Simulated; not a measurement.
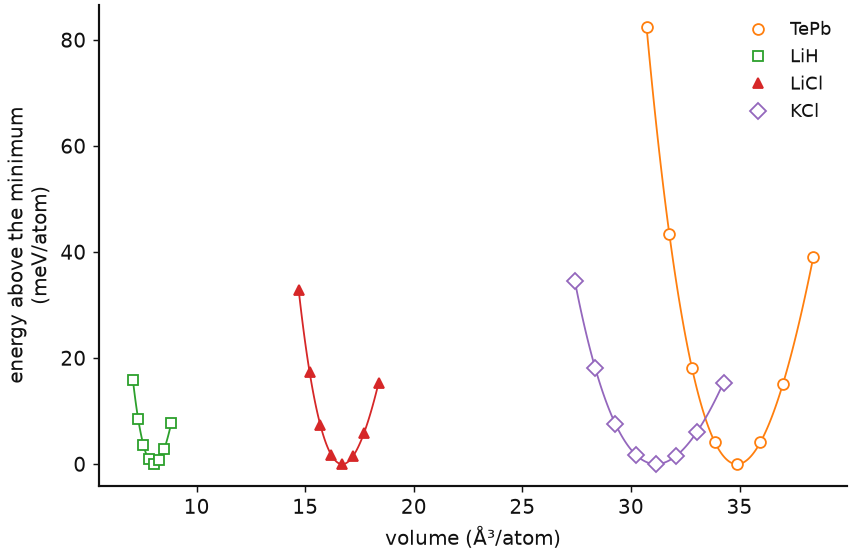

The picture above shows the energy above the minimum against volume, with one curve for each compound, for KCl, LiCl, LiH and TePb (all in space group Fm-3m (No. 225)).

Calculation: third-order Birch-Murnaghan fit to density functional energies at scaled volumes of the given relaxed cell, shape and atoms relaxed at each volume; energies count from the fitted minimum; plane waves with PAW datasets, Γ-centred k mesh. Level: r2SCAN, no spin polarisation.

- wave cutoff: 500 eV
- occupations: Gaussian
- smearing width: 0.02 eV

Settings that differ: TePb: k mesh 8×8×8; LiH: k mesh 10×10×10; LiCl: k mesh 8×8×8; KCl: k mesh 6×6×6.

Give the values behind the plot as a table.

TePb:
```json
{"volume (Å³/atom)": "30.716", "energy above the minimum (meV/atom)": "82.5"}
{"volume (Å³/atom)": "31.764", "energy above the minimum (meV/atom)": "43.5"}
{"volume (Å³/atom)": "32.811", "energy above the minimum (meV/atom)": "18.1"}
{"volume (Å³/atom)": "33.858", "energy above the minimum (meV/atom)": "4.2"}
{"volume (Å³/atom)": "34.905", "energy above the minimum (meV/atom)": "0.0"}
{"volume (Å³/atom)": "35.952", "energy above the minimum (meV/atom)": "4.1"}
{"volume (Å³/atom)": "36.999", "energy above the minimum (meV/atom)": "15.2"}
{"volume (Å³/atom)": "38.396", "energy above the minimum (meV/atom)": "39.0"}
```

LiH:
```json
{"volume (Å³/atom)": "7.065", "energy above the minimum (meV/atom)": "15.8"}
{"volume (Å³/atom)": "7.306", "energy above the minimum (meV/atom)": "8.5"}
{"volume (Å³/atom)": "7.546", "energy above the minimum (meV/atom)": "3.6"}
{"volume (Å³/atom)": "7.787", "energy above the minimum (meV/atom)": "0.9"}
{"volume (Å³/atom)": "8.028", "energy above the minimum (meV/atom)": "0.0"}
{"volume (Å³/atom)": "8.269", "energy above the minimum (meV/atom)": "0.8"}
{"volume (Å³/atom)": "8.510", "energy above the minimum (meV/atom)": "2.9"}
{"volume (Å³/atom)": "8.831", "energy above the minimum (meV/atom)": "7.8"}
```

LiCl:
```json
{"volume (Å³/atom)": "14.698", "energy above the minimum (meV/atom)": "32.8"}
{"volume (Å³/atom)": "15.199", "energy above the minimum (meV/atom)": "17.4"}
{"volume (Å³/atom)": "15.701", "energy above the minimum (meV/atom)": "7.3"}
{"volume (Å³/atom)": "16.202", "energy above the minimum (meV/atom)": "1.7"}
{"volume (Å³/atom)": "16.703", "energy above the minimum (meV/atom)": "0.0"}
{"volume (Å³/atom)": "17.204", "energy above the minimum (meV/atom)": "1.5"}
{"volume (Å³/atom)": "17.705", "energy above the minimum (meV/atom)": "5.9"}
{"volume (Å³/atom)": "18.373", "energy above the minimum (meV/atom)": "15.3"}
```

KCl:
```json
{"volume (Å³/atom)": "27.413", "energy above the minimum (meV/atom)": "34.6"}
{"volume (Å³/atom)": "28.347", "energy above the minimum (meV/atom)": "18.2"}
{"volume (Å³/atom)": "29.282", "energy above the minimum (meV/atom)": "7.6"}
{"volume (Å³/atom)": "30.216", "energy above the minimum (meV/atom)": "1.8"}
{"volume (Å³/atom)": "31.151", "energy above the minimum (meV/atom)": "0.0"}
{"volume (Å³/atom)": "32.085", "energy above the minimum (meV/atom)": "1.6"}
{"volume (Å³/atom)": "33.020", "energy above the minimum (meV/atom)": "6.0"}
{"volume (Å³/atom)": "34.266", "energy above the minimum (meV/atom)": "15.4"}
```

Wall time of the runs with 2 atoms in the input, where recorded: r2SCAN single point (28 runs), 1.2 to 15 s each on one thread; r2SCAN cell relaxation (4 runs), 4.4 to 23 s each on 1 to 2 threads. They ran on various Arm Neoverse and Intel Xeon processors. Launch command of the longest: `dft run input.yaml --threads 1 --pin off --max-ram 2560MiB --backend cpu --events-out ev --progress --plain --runs-dir out`. This isn't a like-for-like benchmark. The hosts were shared, and the program was a development build.
